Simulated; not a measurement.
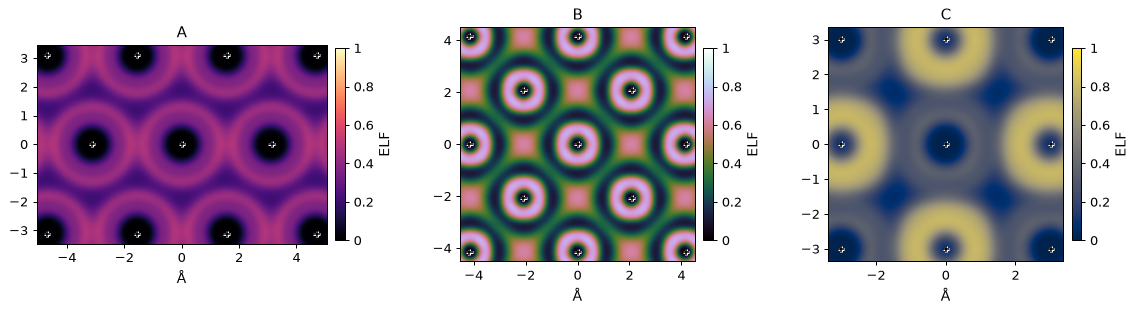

The electron localisation function of 3 systems, each on a plane through atoms (crosses mark nuclei in the plane).

Computed with Kohn-Sham DFT of a periodic cell, HSE06, built-in PAW.

System 1: SnSe, the (010) plane of the conventional cell. Space group Fm-3m.

```
CELL_PARAMETERS angstrom
6.02000 0.00000 0.00000
0.00000 6.02000 0.00000
0.00000 0.00000 6.02000
ATOMIC_POSITIONS crystal
Sn 0.00000 0.00000 0.00000
Sn 0.50000 0.50000 0.00000
Sn 0.50000 0.00000 0.50000
Sn 0.00000 0.50000 0.50000
Se 0.50000 0.00000 0.00000
Se 0.00000 0.50000 0.00000
Se 0.00000 0.00000 0.50000
Se 0.50000 0.50000 0.50000
```

System 2: Sb, the (101) plane of the conventional cell. Space group I4/mmm; a cell that goes back to a database of computed crystals (as listed there, or changed since), not necessarily the ambient phase.

```yaml
crystal:
  lattice:
    - [3.13192, 0.00000, 0.00000]
    - [0.00000, 3.13192, 0.00000]
    - [0.00000, 0.00000, 5.38747]
  atoms:
    - { symbol: Sb, position: [0.00000, 0.00000, 0.00000] }
    - { symbol: Sb, position: [0.50000, 0.50000, 0.50000] }
```

System 3: Ta, the (010) plane of the conventional cell. Space group Fm-3m; computed pressure about 7 GPa in this cell.

```yaml
crystal:
  lattice:
    - [4.16297, 0.00000, 0.00000]
    - [0.00000, 4.16297, 0.00000]
    - [0.00000, 0.00000, 4.16297]
  atoms:
    - { symbol: Ta, position: [0.00000, 0.00000, 0.00000] }
    - { symbol: Ta, position: [0.50000, 0.50000, 0.00000] }
    - { symbol: Ta, position: [0.50000, 0.00000, 0.50000] }
    - { symbol: Ta, position: [0.00000, 0.50000, 0.50000] }
```

Q: Which map belongs to which system?

A: Panel A is system 2, Sb: the plane holds Sb. Sb–Sb (3.13 Å): the ELF is about 0.45 at the midpoint. Panel B is system 3, Ta: the plane holds Ta. Ta–Ta (2.94 Å): the ELF is about 0.30 at the midpoint (no localised pair shows between them). Panel C is system 1, SnSe: the plane holds Sn and Se. Sn–Se (3.01 Å): the ELF is about 0.40 at the midpoint and 0.30 at its lowest between the atoms.

Wall-clock times: HSE06 single point (2 runs), 9.9 to 20 s each; HSE06 band structure (2 atoms), 79 s. They ran on one NVIDIA H100 GPU, with 2 threads of AMD EPYC 7R13 (Zen 3). The times give a sense of scale, and aren't a controlled comparison. The hosts were shared, and the program was a development build.
